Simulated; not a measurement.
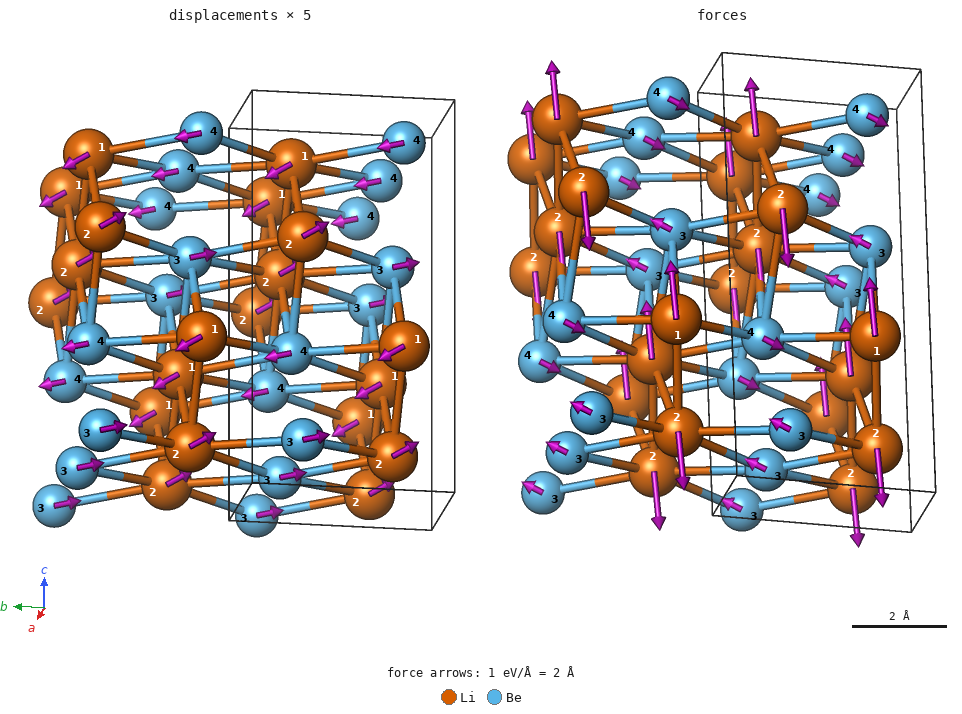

Left: a symmetric starting cell of LiBe (made from another compound by putting Be in place of Mg), with purple arrows for the displacements applied to it (without the part that the change of the cell carries along). Right: the displaced structure with the computed forces. Besides, the cell is strained by +8.9 % along [0 2 3], +5.5 % along a, −3.1 % roughly along [0 3 −1] (volume +11.2 %). A ball-and-stick model of the conventional cell (2 times the calculation's cell), repeated 2 × 2 × 1 with one cell outlined, seen from a free direction. Lengths and directions refer to the drawn axes.

Method: DFT PBEsol, scalar-relativistic, plane waves, PAW. Settings: plane-wave cutoff 420 eV; k-point mesh 14 × 14 × 10; occupations gaussian; smearing width 0.1 eV; no spin polarisation.

**Describe the distortion and the response.**

Atoms are displaced by up to 0.14 Å (root mean square over those that move 0.13 Å) relative to the cell: Be4 0.12 Å roughly along +b, Li2 0.14 Å along [0 −3 1]. No relaxation follows. The starting cell wasn't computed here and needn't be at equilibrium, so pressure and forces aren't due to the change alone. The pressure is −9.6 GPa (not all of it need come from the change, since the unchanged cell can be under pressure at this level too). The principal stresses (compression positive) are −6.2 GPa roughly along b, −8.2 GPa along a, −14.5 GPa along c. The largest forces, 0.66 eV/Å, act on Li1 and Li2; on Li1 it points along +c. The forces point partly back along the displacements (cosine −0.49). Among the bonded contacts that change: Be–Li 2.654 → 2.926 Å, Li–Li 2.545 → 2.623 Å, Be–Li 2.681 → 2.683 to 2.719 Å. The space group stays C2/m (No. 12).

Time and hardware: the PBEsol single point behind this (4 atoms in its input) needed 11 s of wall time on one thread (processor not recorded). The program was a development build.
